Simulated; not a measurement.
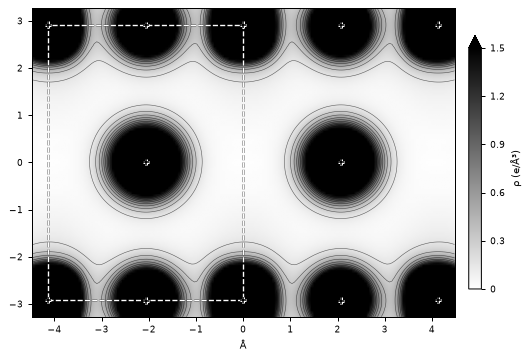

The valence electron density on a plane through atoms (crosses mark nuclei in the plane).

The calculation used an electronic-structure code, Kohn-Sham DFT of a periodic cell, PBE, built-in PAW.

Candidates:
A. KVF3, a = 4.13 Å, b = 4.13 Å, c = 4.13 Å, α = 90.00°, β = 90.00°, γ = 90.00°. Space group P1; changed on purpose from its base cell (atoms moved at random by about 0.05 A); not relaxed (largest force 0.7 eV/Å); computed pressure about 3 GPa in this cell; spin-polarised.
B. TiSi2, a = 3.51 Å, b = 13.43 Å, c = 3.54 Å, α = 90.00°, β = 90.00°, γ = 90.00°. Space group Cmcm; a cell that goes back to a database of computed crystals (as listed there, or changed since), not necessarily the ambient phase; computed pressure about 5 GPa in this cell.
C. Cu, a = 2.53 Å, b = 2.53 Å, c = 8.26 Å, α = 90.00°, β = 90.00°, γ = 120.00°. Space group P6₃/mmc; a cell that goes back to a database of computed crystals (as listed there, or changed since), not necessarily the ambient phase; computed pressure about 7 GPa in this cell.

Which system is this?

Candidate A: KVF3 on the (011̄) plane of the conventional cell, which holds V, K and F. V–F (2.06 Å): ρ at the midpoint is about 0.39 e/Å³.

Cost: 3 timed runs behind this (PBE single point; inputs of 4 to 6 atoms) needed 3.5 to 58 s of wall time each, on 2 threads of Arm Neoverse V2. Launch command: `dft run input.yaml --threads 2 --pin off --max-ram 5120MiB --backend cpu --events-out ev --progress --plain --runs-dir out`. The hosts were shared, so the times are rough. The program was a development build.
